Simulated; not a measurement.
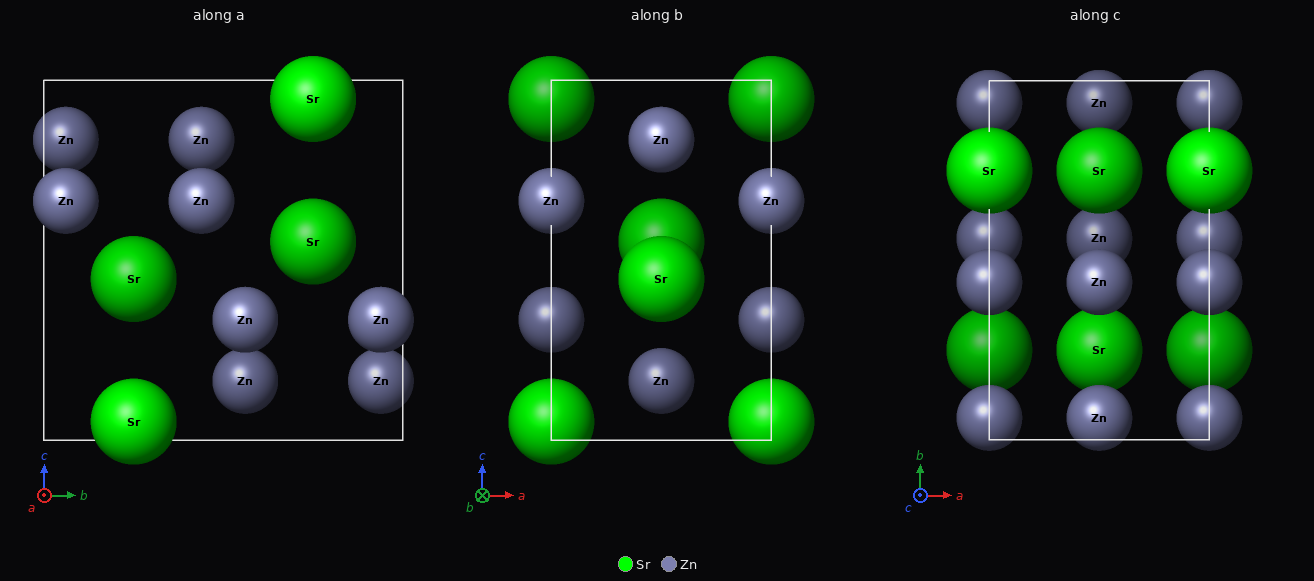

The crystal in a spheres-only representation, seen along the a axis, along the b axis and along the c axis. The wireframe shows the conventional unit cell.

Cell constants: a = 4.779 Å, b = 7.795 Å, c = 7.820 Å, α = 90.00°, β = 90.00°, γ = 90.00°.

Formula?

SrZn2. The cell holds 4 Sr, 8 Zn, counting shared atoms by their share.

Identify the Bravais lattice.

Body-centred orthorhombic.

Which space group describes the structure?

Imma (No. 74), with Sr on 4e and Zn on 8h.

The model was built from a structure as deposited in the Crystallography Open Database. Earlier steps of the study may have refined or changed the cell and positions. It was run through an electronic-structure code as a DFT input.

Cost: the run behind this (6 atoms in its input) took 81 s (wall time) on 2 threads (processor not recorded). The program was a development build.
